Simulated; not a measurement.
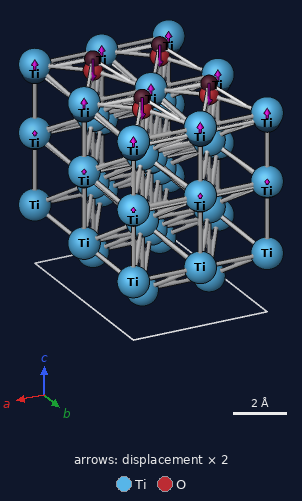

A constrained relaxation of a slab of composition Ti₆O (cut from the Fm-3m phase). The starting structure is drawn faded, the final one solid; purple arrows show the displacements, magnified 2 times.

The picture is a ball-and-stick view of the 2 × 2 repeat of the cell, outlined in the plane, without the vacuum, seen from a free direction.

Case: O put over a Ti atom of a lower plane. The slab is the (1 1 0) face of Ti with O on it. 3 atoms are held fixed.

These are results of an electronic-structure code, DFT PBEsol, scalar-relativistic, plane waves, PAW, not measurements.

Input
```yaml
crystal:
  lattice:
    - [2.8679135959, 0.0, 0.0]
    - [0.0, 4.0558423031, 0.0]
    - [0.0, 0.0, 26.1697839898]
  atoms:
    - { symbol: Ti, position: [0.5, 0.5, 0.3248020695] }
    - { symbol: Ti, position: [0.0, 0.0, 0.3795964385] }
    - { symbol: Ti, position: [0.5, 0.5, 0.4343908074] }
    - { symbol: Ti, position: [0.0, 0.0, 0.4894145414] }
    - { symbol: Ti, position: [0.5, 0.5, 0.5435313401] }
    - { symbol: Ti, position: [0.0, 0.0, 0.5938857323] }
    - { symbol: O, position: [0.5, 0.5, 0.6305692602] }
basis:
  ecutwfc: 420
kpoints:
  mp_grid: { grid: [10, 7, 1] }
hamiltonian:
  xc: pbesol
scf:
  occupations: { method: gaussian, width: 0.1 }
output:
  forces: true
  eigenvalues: true
  write_density: true
  write_potential: true
  elf: true
  volumetric_format: npy
relax:
  adjacent_minimum: "off"
  f_tol: 0.03
  max_steps: 70
  constraints: [{ sites: [0, 1, 2] }]
efield:
  axis: 3
  dipole_correction: true
  ramp_width: 0.04
```

Run as
```bash
dft run input.yaml --threads 2 --pin off --max-ram 5120MiB --backend cpu --events-out ev --progress --plain --runs-dir out
```

> What happened in the run?

After 6 geometry steps the energy has fallen by 1.597 eV per cell of the calculation. The largest force component left free by the constraints goes from 4.2 to 0.001 eV/Å. O7 moves most: 0.47 Å along the normal (−c). Largest moves by element: O 0.47 Å, Ti 0.23 Å. The lattice vectors keep their values. Among the contacts that change: Ti5–O7 2.278 → 1.874 Å, Ti6–O7 2.663 → 2.497 Å, Ti5–Ti6 2.812 → 2.964 Å, Ti2–Ti4 2.874 → 2.994 Å. Bond angles that change, for instance: Ti6–O7–Ti6 137.7° → 168.2°, Ti5–O7–Ti6 68.9° → 84.1°, Ti6–O7–Ti6 99.2° → 108.6°.

Limits of the set-up: the periodic images lie only 2.9 Å apart, so the values are limited by the cell's size.

Timing: the PBEsol relaxation behind this (7 atoms in its input) needed 1.7 min on 2 threads of Intel Xeon Platinum 8488C (Sapphire Rapids), with a peak memory of 0.72 GiB. The host was shared, so the time is rough. The program was a development build.
